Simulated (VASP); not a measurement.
## Yb: density-of-states run (part 1 of 2)

System: Yb (P-1, 1 atom in the cell).
Method: Kohn-Sham DFT of a periodic cell, r2SCAN with D4, VASP PAW PBE potentials, recommended, 4f in core, spin-polarised (VASP 6.6.1).

The structure derives from a Materials Project entry.

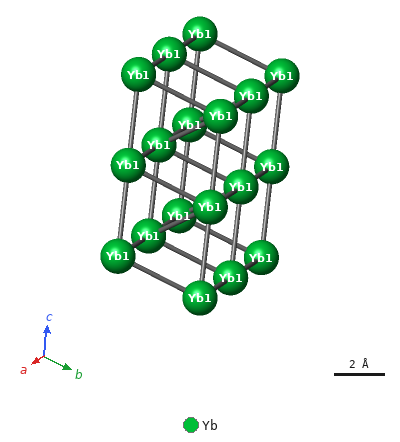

The structure as given in the input (ball-and-stick view of the cell of the calculation, repeated 2 × 1 × 2, seen slightly off an axis; atoms are numbered from 1 in the order of the input). Near neighbours in the crystal (not all of them lie inside the picture): Yb has 8 Yb at 3.69 to 3.76 Å.

INCAR:
```
ALGO     = Normal         # electronic algorithm
EDIFF    = 1E-6           # SCF threshold, eV
ENCUT    = 520            # plane-wave cutoff, eV
ISIF     = 2              # what is computed and relaxed
ISMEAR   = -5             # smearing method
ISPIN    = 2              # spin polarisation
IVDW     = 13             # dispersion correction
LASPH    = T              # aspherical terms in the spheres
LCHARG   = F              # write CHGCAR
LMAXMIX  = 6              # l up to which the mixer works
LMIXTAU  = T            
LORBIT   = 11             # projections on sites
LREAL    = F              # projectors in reciprocal space
LWAVE    = F              # write WAVECAR
MAGMOM   = 0.8            # initial moments
METAGGA  = R2SCAN         # meta-GGA
NBANDS   = 6              # bands
NEDOS    = 2001           # points of the DOS
NELM     = 150            # most SCF steps
NELMDL   = -12          
PREC     = Accurate       # precision mode
SIGMA    = 0.1            # smearing width, eV
VDW_A1   = 0.51559235   
VDW_A2   = 5.77342911   
VDW_S6   = 1.0          
VDW_S8   = 0.6018749
```

KPOINTS:
```
k-points
0
Gamma
  9 9 9
```

POSCAR:
```
Yb
1.0
   -2.1660490000      2.1621270000      2.1760310000
    2.1724480000     -2.1433340000      2.1636370000
    2.1290390000      2.1063240000     -2.1572380000
Yb
1
Cartesian
   -0.0057309144      0.0133634301      0.0314232289
```

Run on 1 thread of Intel Xeon (Granite Rapids), 128 GiB of memory available, shared host.

Launched with:
```bash
cat potpaw_PBE.64/Yb_2/POTCAR > POTCAR
mpirun -np 1 vasp_std > vasp.out
```

OSZICAR:
```
N       E                     dE             d eps       ncg     rms          rms(c)
DAV:   1    -0.280774246257E+02   -0.28077E+02   -0.43176E+03  9078   0.113E+03
DAV:   2    -0.333811187943E+02   -0.53037E+01   -0.52669E+01 10362   0.731E+01
DAV:   3    -0.334413925393E+02   -0.60274E-01   -0.56671E-01 12246   0.834E+00
DAV:   4    -0.334418893698E+02   -0.49683E-03   -0.48164E-03 10338   0.516E-01
DAV:   5    -0.334418958400E+02   -0.64702E-05   -0.62399E-05 11946   0.513E-02
DAV:   6    -0.334418959811E+02   -0.14111E-06   -0.13139E-06 10506   0.513E-03
DAV:   7    -0.334418959853E+02   -0.42148E-08   -0.38432E-08  8886   0.684E-04
DAV:   8    -0.334418959852E+02    0.81286E-10   -0.58871E-10  6054   0.137E-04
DAV:   9    -0.334418959854E+02   -0.13540E-09   -0.12279E-10  5424   0.598E-05
DAV:  10    -0.334418959854E+02   -0.58662E-10   -0.35841E-11  5190   0.316E-05
DAV:  11    -0.334418959854E+02    0.12506E-10   -0.10745E-11  4998   0.173E-05
DAV:  12    -0.334418959855E+02   -0.58208E-10   -0.32328E-12  4836   0.942E-06    0.963E+00
DAV:  13    -0.332866923073E+02    0.15520E+00   -0.38008E-01  8760   0.777E+00    0.527E+00
DAV:  14    -0.334562821600E+02   -0.16959E+00   -0.11273E-01  9276   0.461E+00    0.303E+00
DAV:  15    -0.334323346398E+02    0.23948E-01   -0.55766E-02  8790   0.225E+00    0.832E-01
DAV:  16    -0.334432243267E+02   -0.10890E-01   -0.11603E-02  9366   0.113E+00    0.161E-01
DAV:  17    -0.334454201182E+02   -0.21958E-02   -0.34118E-02  9354   0.793E-01    0.197E-01
DAV:  18    -0.334471572184E+02   -0.17371E-02   -0.14363E-02  9840   0.407E-01    0.152E-01
DAV:  19    -0.334505549988E+02   -0.33978E-02   -0.26323E-02  9180   0.567E-01    0.117E-01
DAV:  20    -0.334562334236E+02   -0.56784E-02   -0.14045E-01  9126   0.147E+00    0.168E-01
DAV:  21    -0.334565247248E+02   -0.29130E-03   -0.34446E-03 11796   0.372E-01    0.148E-01
DAV:  22    -0.334564975842E+02    0.27141E-04   -0.41063E-03  9156   0.327E-01    0.578E-02
DAV:  23    -0.334565812349E+02   -0.83651E-04   -0.43405E-04  9360   0.130E-01    0.284E-02
DAV:  24    -0.334565877894E+02   -0.65545E-05   -0.45282E-04  9984   0.879E-02    0.196E-02
DAV:  25    -0.334565895367E+02   -0.17473E-05   -0.25345E-04  9708   0.668E-02    0.980E-03
DAV:  26    -0.334565847898E+02    0.47468E-05   -0.75004E-05  9744   0.391E-02    0.888E-03
DAV:  27    -0.334565764635E+02    0.83264E-05   -0.20738E-05 10044   0.265E-02    0.543E-03
DAV:  28    -0.334565683499E+02    0.81136E-05   -0.11236E-04  9288   0.398E-02    0.388E-03
DAV:  29    -0.334565658296E+02    0.25202E-05   -0.31602E-04  9294   0.640E-02    0.722E-03
DAV:  30    -0.334565666618E+02   -0.83213E-06   -0.70334E-06 11460   0.161E-02
   1 F= -.33509544E+02 E0= -.33509544E+02  d E =0.000000E+00  mag=     0.0006
```

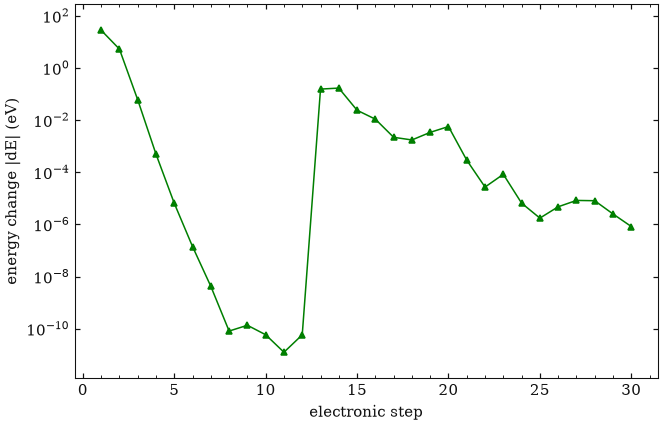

Convergence of the self-consistent field: energy change |dE| against the electronic step. It takes 30 electronic steps.

Parts of OUTCAR:
```
EDIFF = 1E-6
   ENCUT = 520
   ISIF = 2
   ISMEAR = -5
   ISPIN = 2
   IVDW = 13
   LASPH = T
   LORBIT = 11
   LREAL = F
   METAGGA = R2SCAN
   NELM = 150
   NELMDL = -12
   PREC = Accurate
   VDW_A1 = 0.51559235
   VDW_A2 = 5.77342911
   VDW_S6 = 1.0
   VDW_S8 = 0.6018749

 ion  position               nearest neighbor table
   1  0.010  0.006  0.002-

  LATTYP: Found a triclinic cell.
 ALAT       =     3.7552193475
 B/A-ratio  =     1.6276701725
 C/A-ratio  =     1.9151402069
 COS(alpha) =     0.0004322851
 COS(beta)  =     0.5253651836
 COS(gamma) =     0.8161645624

  Lattice vectors:

 A1 = (   2.1660490000,  -2.1621270000,  -2.1760310000)
 A2 = (   4.3384970000,  -4.3054610000,  -0.0123940000)
 A3 = (  -2.1418370000,  -2.1439100000,  -6.5220980000)

Analysis of symmetry for initial positions (statically):
=====================================================================
 Subroutine PRICEL returns:
 Original cell was already a primitive cell.

 Routine SETGRP: Setting up the symmetry group for a
 triclinic supercell.

 Subroutine GETGRP returns: Found  2 space group operations
 (whereof  1 operations were pure point group operations)
 out of a pool of  2 trial point group operations.

The static configuration has the point symmetry C_1 .
 The point group associated with its full space group is S_2 .

Analysis of symmetry for dynamics (positions and initial velocities):
=====================================================================
 Subroutine PRICEL returns:
 Original cell was already a primitive cell.

 Routine SETGRP: Setting up the symmetry group for a
 triclinic supercell.

 Subroutine GETGRP returns: Found  2 space group operations
 (whereof  1 operations were pure point group operations)
 out of a pool of  2 trial point group operations.

The dynamic configuration has the point symmetry C_1 .
 The point group associated with its full space group is S_2 .

Analysis of structural, dynamic, and magnetic symmetry:
=====================================================================
 Subroutine PRICEL returns:
 Original cell was already a primitive cell.

 Routine SETGRP: Setting up the symmetry group for a
 triclinic supercell.

 Subroutine GETGRP returns: Found  2 space group operations
 (whereof  1 operations were pure point group operations)
 out of a pool of  2 trial point group operations.

The overall configuration has the point symmetry C_1 .
 The point group associated with its full space group is S_2 .

 Subroutine INISYM returns: Found  2 space group operations
 (whereof  1 operations are pure point group operations),
 and found     1 'primitive' translations

----------------------------------------------------------------------------------------

                                     Primitive cell

  volume of cell :      39.8358

  direct lattice vectors                    reciprocal lattice vectors
    -2.166049000  2.162127000  2.176031000     0.001665863  0.233281387  0.229419689
     2.172448000 -2.143334000  2.163637000     0.232144067  0.000999812  0.230085739
     2.129039000  2.106324000 -2.157238000     0.234513049  0.236316420 -0.001369170

  length of vectors
     3.755219347  3.740953891  3.690946172     0.327194704  0.326850600  0.332931968

  position of ions in fractional coordinates (direct lattice)
     0.010317000  0.005913000  0.001771000

  ion indices of the primitive-cell ions
   primitive index   ion index
                 1           1

----------------------------------------------------------------------------------------

 KPOINTS: k-points

Automatic generation of k-mesh.
 Grid dimensions read from file:
 generate k-points for:    9    9    9

 Generating k-lattice:

  Cartesian coordinates                     Fractional coordinates (reciprocal lattice)
     0.000185096  0.025920154  0.025491077     0.111111111 -0.000000000  0.000000000
     0.025793785  0.000111090  0.025565082     0.000000000  0.111111111 -0.000000000
     0.026057005  0.026257380 -0.000152130     0.000000000 -0.000000000  0.111111111

  Length of vectors
     0.036354967  0.036316733  0.036992441

  Shift w.r.t. Gamma in fractional coordinates (k-lattice)
     0.000000000  0.000000000  0.000000000

 TETIRR: Found   2184 inequivalent tetrahedra from     4374

 Subroutine IBZKPT returns following result:
 ===========================================

 Found    365 irreducible k-points:

 Following reciprocal coordinates:
            Coordinates               Weight
  0.000000  0.000000  0.000000      1.000000
  0.111111  0.000000  0.000000      2.000000
  0.222222  0.000000 -0.000000      2.000000
  0.333333  0.000000  0.000000      2.000000
  0.444444  0.000000 -0.000000      2.000000
 -0.000000  0.111111  0.000000      2.000000
  0.111111  0.111111 -0.000000      2.000000
  0.222222  0.111111  0.000000      2.000000
  0.333333  0.111111  0.000000      2.000000
  0.444444  0.111111  0.000000      2.000000
 -0.444444  0.111111  0.000000      2.000000
 -0.333333  0.111111  0.000000      2.000000
 -0.222222  0.111111 -0.000000      2.000000
 -0.111111  0.111111 -0.000000      2.000000
  0.000000  0.222222  0.000000      2.000000
  0.111111  0.222222  0.000000      2.000000
  0.222222  0.222222  0.000000      2.000000
  0.333333  0.222222  0.000000      2.000000
  0.444444  0.222222 -0.000000      2.000000
 -0.444444  0.222222  0.000000      2.000000
 -0.333333  0.222222  0.000000      2.000000
 -0.222222  0.222222 -0.000000      2.000000
 -0.111111  0.222222 -0.000000      2.000000
 -0.000000  0.333333  0.000000      2.000000
 [... further k-points ...]
   k-points           NKPTS =    365   k-points in BZ     NKDIM =    365   number of bands    NBANDS=      6
   number of dos      NEDOS =   2001   number of ions     NIONS =      1
   total plane-waves  NPLWV =  21952
   dimension x,y,z NGX =    28 NGY =   28 NGZ =   28
   dimension x,y,z NGXF=    56 NGYF=   56 NGZF=   56
   ions per type =               1
   NGX,Y,Z   is equivalent  to a cutoff of  12.40, 12.44, 12.61 a.u.
   NGXF,Y,Z  is equivalent  to a cutoff of  24.79, 24.89, 25.22 a.u.
 SYSTEM =  unknown system
   PREC   = accura    normal or accurate (medium, high low for compatibility)
   ISTART =      0    job   : 0-new  1-cont  2-samecut
   ICHARG =      2    charge: 1-file 2-atom 10-const
   ISPIN  =      2    spin polarized calculation?
   LNONCOLLINEAR =      F non collinear calculations
   LSORBIT =      F    spin-orbit coupling
   LASPH  =      T    aspherical Exc in radial PAW
   ENCUT  =  520.0 eV  38.22 Ry    6.18 a.u.   6.98  6.96  6.86*2*pi/ulx,y,z
   NELM   =    150;   NELMIN=  2; NELMDL=-12     # of ELM steps
   EDIFF  = 0.1E-05   stopping-criterion for ELM
   LREAL  =      F    real-space projection
   EDIFFG = 0.1E-04   stopping-criterion for IOM
   NSW    =      0    number of steps for IOM
   IBRION =     -1    ionic relax: 0-MD 1-quasi-New 2-CG
   NFREE  =      0    steps in history (QN), initial steepest desc. (CG)
   ISIF   =      2    stress and relaxation
   ISYM   =      2    0-nonsym 1-usesym 2-fastsym
   POTIM  = 0.5000    time-step for ionic-motion
   TEBEG  =    0.0;   TEEND  =   0.0 temperature during run
   PSTRESS=    0.0 pullay stress
   NELECT =       8.0000    total number of electrons
   NUPDOWN=      -1.0000    fix difference up-down
   EMIN   =  10.00;   EMAX   =-10.00  energy-range for DOS
   EFERMI =   0.00;   METHOD = LEGACY
   ISMEAR =    -5;   SIGMA  =   0.10  broadening in eV -4-tet -1-fermi 0-gaus
   EFERMI_NEDOS =   21; number of points for ismear=-14 and -15
   IALGO  =     38    algorithm
   IMIX   =      4    mixing-type and parameters
     AMIX     =   0.40;   BMIX     =  1.00
     AMIX_MAG =   1.60;   BMIX_MAG =  1.00
  volume/ion in A,a.u.               =      39.84       268.83
  Fermi-wavevector in a.u.,A,eV,Ry     =   0.958695  1.811670 12.505049  0.919095
  Thomas-Fermi vector in A             =   2.087825
   LORBIT       =     11    0 simple, 1 ext, 2 COOP (PROOUT), +10 PAW based schemes
   METAGGA = R2SCAN    functional components
   LHFCALC =     F    Hartree Fock is set to
```

Time and hardware: the VASP run behind this took 7.7 min on one MPI rank of Intel Xeon 6975P-C (Granite Rapids). The machine was shared with other jobs.
